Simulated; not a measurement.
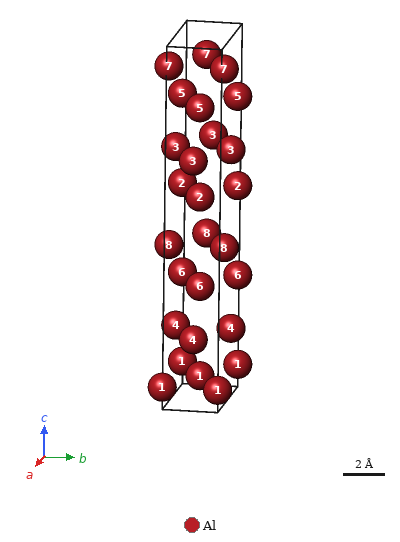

The structure as given in the input (spheres-only view of the cell 2 times as large as that of the calculation, set on its symmetry axes, seen slightly off an axis; atoms are numbered from 1 in the order of the input). An atom can appear more than once, as a periodic image.

## Single-point calculation of Al

- system: Al (8 atoms in the cell)
- method: DFT LDA+D3(BJ), scalar-relativistic, plane waves, PAW, PAW set soft_1, no spin polarisation

The structure derives from a Materials Project entry. Figures and captions count atoms from 1; the log counts them from 0 in places.

Log:
```
Warning: [file] the record states the generating functional pbe (its physics header spells it `PBE`), which answers neither for hamiltonian.xc's functional nor for the lda family's — results may be inconsistent (PPs are generated against a specific XC)
Warning: crystal.symmetry: narrowed to the stabiliser of the k-point mesh — unitary ops 2 → 1; excluded 1 operation that carries a point of the 16×16×3 mesh (shift [0, 0, 0]) off the mesh (the run samples exactly the mesh kpoints.mp_grid names, as under crystal.symmetry.detect: false, and its converged state has the mesh's symmetry, not the crystal's; ε∞, the Born charges and the force constants of a linear response (`dielectric:` by the response, `phonons.method: dfpt`) are averaged over those of the crystal's operations that the state keeps within a tolerance, where `mesh_tensors`, `unaveraged_element` or `gamma_mean_max_change_ev_ang2` stands beside them; a row that `dielectric.field_direction` solves alone is averaged likewise, with nothing beside; a Γ-centred mesh of equal divisions is mapped onto itself by every operation and keeps the whole group, as does a half-shifted one under kpoints.further_shifts: images)
Warning: the engine holds no damping parameters fitted to this dispersion correction and functional, so the run takes those fitted to pbe (hamiltonian.dispersion, under Limitations)
Engine: dft, aarch64-unknown-linux-gnu
Pseudopotentials: kind: paw
Pseudopotential: Al, paw, valence charge 3, recommended cutoff 420 eV (normal), [file]
Functional definition: SPW92
  exchange = slater_x
  correlation = pw_c
Crystal: 8 atoms, lattice volume = 121.457 Å³
Basis set: ecut = 420 eV, 2383 PW (Γ)
Bands: 20, of which v1, the nominal top of the filled ones, is band 12 counted from 1 (11 counted from 0)
Symmetry: 1 space group operations
k-points: 386 of 768 (time reversal used)
Non-local potential: Al, projectors of the file, l = 0: 2, l = 1: 2, l = 2: 1
PAW form: soft (Blöchl's): semilocal exchange-correlation on the pseudo side does not see the compensation charge
PAW frozen core: Al, regenerated for the run's functional, and the local potential with it (the file was generated under x = pbe(κ = 0.804, μ = 0.2195149727645171), c = pbe(β = 0.06672455060314922))
PAW one-centre angular grid: Al, 110 points (default); XC on 64 Gauss nodes
Initial density: superposition of atomic densities (chi_scale 0.1, normalization cell)
Initial wavefunctions: pseudopotential atomic-orbital guess
Functional: x = slater, c = lda
SCF iter   1: F=—  HF=-4105.883163 eV  |F-HF|=—  |Δ(HF+E_count)|=         —  Δρ=2.25e-2  dr2=7.19e-1  ethr=3.10e-3  ⟨swp⟩=6.4  Hψ=44805  notcnv=0  defer=5
preconditioner: auto → Kerker (q_TF=auto, 2.082 Å⁻¹)  [metal: Δε(μ)=0.009 eV  Ē_g=7.684 eV  σ=0.150 eV  W_gap=0.03  n_scr=12 (ndim 8)  ℏωp=16.5 eV  f_vac=0.000  D(μ)=3.02/eV (n_scr^D=12)]
SCF iter   2: F=—  HF=-4105.554159 eV  |F-HF|=—  |Δ(HF+E_count)|=   3.29e-1  Δρ=1.45e-2  dr2=2.72e-1  ethr=3.00e-3  ⟨swp⟩=1.0  Hψ=10808  notcnv=0  defer=7
SCF iter   3: F=—  HF=-4105.382880 eV  |F-HF|=—  |Δ(HF+E_count)|=   1.71e-1  Δρ=1.55e-3  dr2=3.33e-3  ethr=1.13e-3  ⟨swp⟩=1.0  Hψ=6955  notcnv=0  defer=8
SCF iter   4: F=—  HF=-4105.380835 eV  |F-HF|=—  |Δ(HF+E_count)|=   2.04e-3  Δρ=1.22e-4  dr2=1.83e-5  ethr=1.39e-5  ⟨swp⟩=1.9  Hψ=10392  notcnv=0  defer=8
SCF iter   5: F=—  HF=-4105.380824 eV  |F-HF|=—  |Δ(HF+E_count)|=   1.11e-5  Δρ=1.93e-5  dr2=4.90e-7  ethr=7.63e-8  ⟨swp⟩=2.3  Hψ=11517  notcnv=0  defer=149
SCF iter   6: F=-4105.380824 eV  HF=-4105.380824 eV  |F-HF|=6.30e-9  |Δ(HF+E_count)|=   9.05e-8  Δρ=2.42e-6  dr2=1.17e-8  ethr=4.17e-10  ⟨swp⟩=11.8  Hψ=51649  notcnv=0
SCF 1 converged in 6 iterations: F = -4105.380824 eV  dr2 = 1.17e-8
  greatest PAW one-centre occupation: 0.484 electrons in one spin orbital (limit 2), on the Al atom at site 0 (counted from 0), in its partial waves of l = 0
```

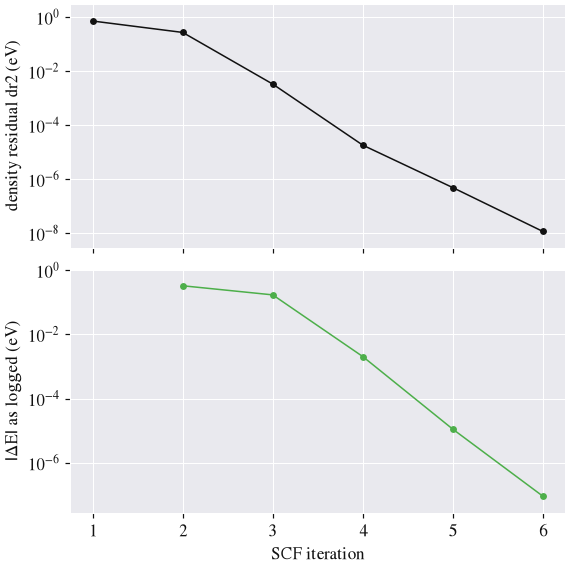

Convergence of the self-consistent field: density residual dr2 and size of the energy change against the SCF iteration. The residual falls at every step.

```
SCF converged after 6 iterations
Free energy (F): -4105.380824 eV
Harris-Foulkes:  -4105.380824 eV  (|F-HF|=6.30e-9)
Internal energy: -4105.347223 eV  (E = F + TS)
E sigma→0 (E₀):  -4105.364024 eV
Entropy (-TS):   -0.033601 eV (-4.200 meV/atom)
Fermi energy:    8.595102 eV
--- Per-component energies (eV) ---
  E_band       = 95.306061
  E_kinetic    = 191.046914
  E_local      = 88.066124  (includes V_loc(G=0)·N_el)
  E_nonlocal   = 88.043209
  E_hartree    = 0.974853
  E_xc         = -304.063691
  E_vxc        = -241.960444  (∫ρ·V_xc dr)
  E_paw        = -3563.042250  (= ΣΔE_a)
  E_vpaw       = -31.839498  (= ΣTr[D̂ρ^β])
  E_aug_tail   = -0.000034  (compensation charges beyond the density's cutoff)
  E_ewald      = -603.883127
  E_disp       = -2.934954  (pairwise vdW)
  E_core_change = 0.445733  (= ΣΔE_core)
  E_smearing   = -0.033601  (= −TS)
  E_closure    = -0.000000  (closes the sum)
  Σ components = -4105.380824   (vs F -4105.380824, Δ=0.00e0)
--- Forces (eV/Å), atoms counted from 1 ---
  atom   1  Al     0.50831948    -0.29286322     1.66645118
  atom   2  Al     0.00350732    -0.00235166    -0.02471676
  atom   3  Al     0.00575305    -0.00399905    -0.00633357
  atom   4  Al     0.00252061    -0.00050755    -0.00886915
  atom   5  Al     0.01918682    -0.01032132     0.07108542
  atom   6  Al     0.00823723    -0.00549989     0.00133347
  atom   7  Al    -0.54525692     0.31400239    -1.71223482
  atom   8  Al    -0.00226732     0.00154039     0.01328446
  max |Σ_I F_I| component: 2.68e-7 eV/Å
--- Stress (GPa, compression-positive) ---
        0.368719      -0.216314       1.595899
       -0.216314       0.333159      -1.027372
        1.595899      -1.027372       4.874023
  P = ⅓ Tr σ = 1.8586 GPa (18.586 kbar)
--- Band table (eV; the first three rows and the last of 386) ---
  k-point 0: bands = ["-3.0698", "-2.6411", "-2.6058", "-1.3107", "-1.2907", "0.8722", "0.8747", "3.6961", "4.0396", "7.5988", "7.6507", "12.0061", "12.1178", "16.8506", "17.1296", "19.8971", "19.9296", "19.9530", "20.0265", "20.0525"]
  k-point 1: bands = ["-3.0217", "-2.8689", "-2.2792", "-1.8376", "-0.6688", "0.0565", "1.7798", "2.7706", "5.0497", "6.2953", "9.0317", "10.5138", "13.6665", "15.3229", "18.5882", "19.8961", "19.9042", "19.9996", "20.0020", "20.0239"]
  k-point 2: bands = ["-2.9691", "-2.5695", "-2.4766", "-1.2872", "-1.1155", "0.8452", "1.0969", "3.7229", "4.2031", "7.5129", "7.9180", "11.8998", "12.3797", "16.6674", "17.2313", "17.9419", "18.2327", "18.5865", "18.7267", "18.8816"]
  k-point 385: bands = ["3.1311", "3.2113", "3.3672", "3.5276", "3.6168", "3.8399", "4.3090", "4.6447", "5.0357", "5.5027", "6.2230", "6.7376", "7.2757", "7.8481", "8.9340", "9.5810", "10.2608", "10.8951", "12.3923", "13.1252"]
```

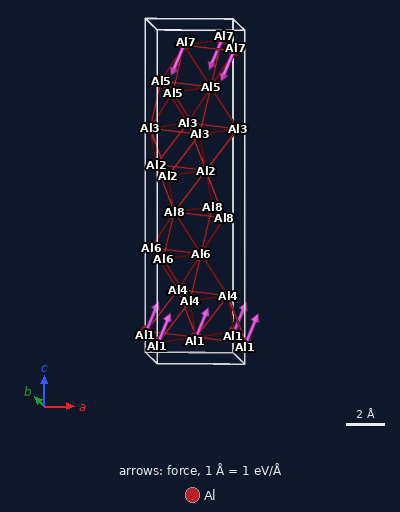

Forces on the atoms as pink arrows (ball-and-stick view of the cell 2 times as large as that of the calculation, set on its symmetry axes, seen slightly off an axis; atoms are numbered from 1 in the order of the input); the smallest are left out. The largest act on Al7 (1.82 eV/Å); Al1 (1.77 eV/Å). The geometry is not a stationary point of this energy.

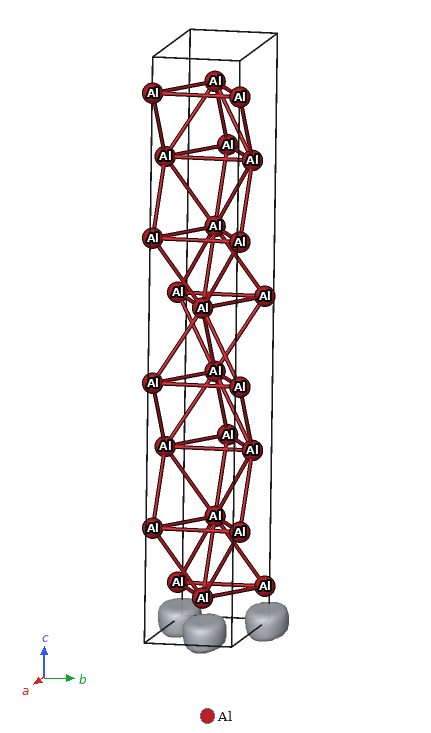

Isosurface of the ELF at 0.7 (grey), seen slightly off an axis. Core shells and regions of very low density are left out. Sticks mark near contacts. The outline is the cell set on symmetry axes. The ELF exceeds this value in two regions between bonded Al–Al atoms (shared pairs), counted in one cell of 16 atoms. Along the contacts the grid gives the following. The plotted fields are those of the smooth pseudo-waves, so they aren't physical inside the PAW spheres.

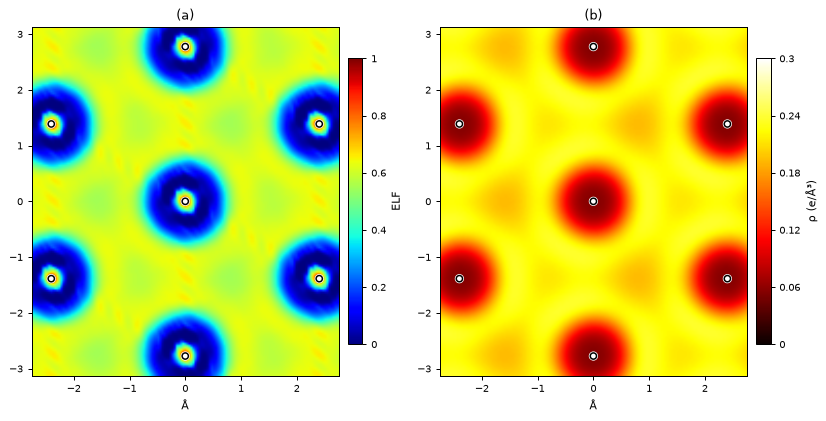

(a) electron localisation function; (b) valence charge density (pseudo) on the (001) plane of the conventional cell. Circles mark the nuclei in the plane (Al). Away from the nuclei the density in this plane falls to 0.19 e/Å³ at its lowest.

This output came from the following input.

Input file:
```yaml
crystal:
  lattice:
    - [-2.7749349733, 0.0, 0.0]
    - [-1.3874674867, -2.4031641807, 0.0]
    - [-2.3124458111, -1.8691276961, 18.213157179]
  atoms:
    - { symbol: Al, position: [-0.0277777778, -0.0486111111, 0.0625] }
    - { symbol: Al, position: [-0.25, -0.4375, 0.5625] }
    - { symbol: Al, position: [0.0277777778, -0.2013888889, 0.6875] }
    - { symbol: Al, position: [0.25, 0.1875, 0.1875] }
    - { symbol: Al, position: [-0.3611111111, -0.6319444444, 0.8125] }
    - { symbol: Al, position: [-0.1388888889, -0.2430555556, 0.3125] }
    - { symbol: Al, position: [0.25, -0.0625, 0.9375] }
    - { symbol: Al, position: [0.4722222222, 0.3263888889, 0.4375] }
basis:
  ecutwfc: 420
kpoints:
  mp_grid: { grid: [16, 16, 3] }
hamiltonian:
  xc: lda
  pseudopotentials: { kind: paw, paw: { folder: soft_1 } }
  dispersion: d3bj
scf:
  occupations: { method: gaussian, width: 0.15 }
output:
  forces: true
  stress: true
  eigenvalues: true
  write_density: true
  write_potential: true
  elf: true
  volumetric_format: npy
```

Run as:
```bash
dft run input.yaml --threads 2 --pin off --max-ram 4096MiB --backend cpu --events-out ev --progress --plain --runs-dir out
```

Results in brief:

- outcome: converged
- space group (tolerance 0.01 Å): Cm (8)
- electrons treated: 24
- free energy: −4105.3808 eV
- Fermi energy: 8.595 eV
- gap on the k-point mesh: none (metallic)
- pressure: 1.86 GPa
- largest force (length of the vector): 1.824 eV/Å
- hardware: 2 threads of Arm Neoverse N1, 98 GiB of memory available, shared host
- wall time: 94 s (CPU time 3.1 min)
- peak memory: 0.96 GiB

Remarks:

Notes on the run: the PAW datasets were made with another functional; the k-point mesh lowers the symmetry that the run can use; the dispersion correction has no parameters fitted for this combination and takes those fitted for PBE.
